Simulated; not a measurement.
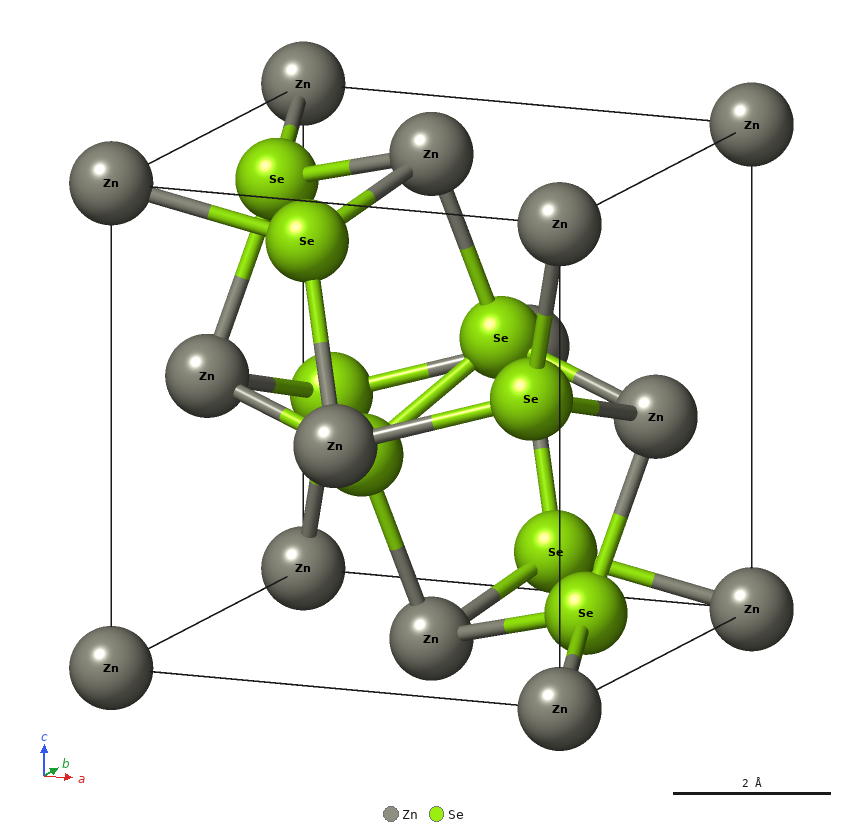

This ball-and-stick model is shown slightly off an axis. The conventional unit cell is outlined; an atom on or near a face, edge or corner is repeated at each equivalent position.

ZnSe2, space group Pbca (No. 61), a = 6.21 Å, b = 6.34 Å, c = 6.35 Å, α = 90.00°, β = 90.00°, γ = 90.00°.

Theory: DFT r2SCAN, scalar-relativistic, plane waves, PAW. Numerical settings: cutoff 500 eV, 4×4×4 k-points, Gaussian smearing of 0.02 eV, no spin polarisation.

What does the calculation say: metal or gapped?

Answer. A semiconductor at this level, with a gap of 1.09 eV.

What is the pressure at this volume?

Answer. The computed pressure is 0.3 GPa (compressed: it would expand). The stress isn't hydrostatic: its largest component is 0.8 GPa in size.

The initial geometry was a structure listed in the Materials Project. The cell was then strained or its atoms displaced on purpose. A calculation with the program used it as input.

Cost: the run behind this (12 atoms in its input, 2 SCF iterations) took 8.7 min of wall time on 2 threads of AMD EPYC (Zen 3), with a peak memory of 1.6 GiB. The host was shared with other jobs. The program was a development build.
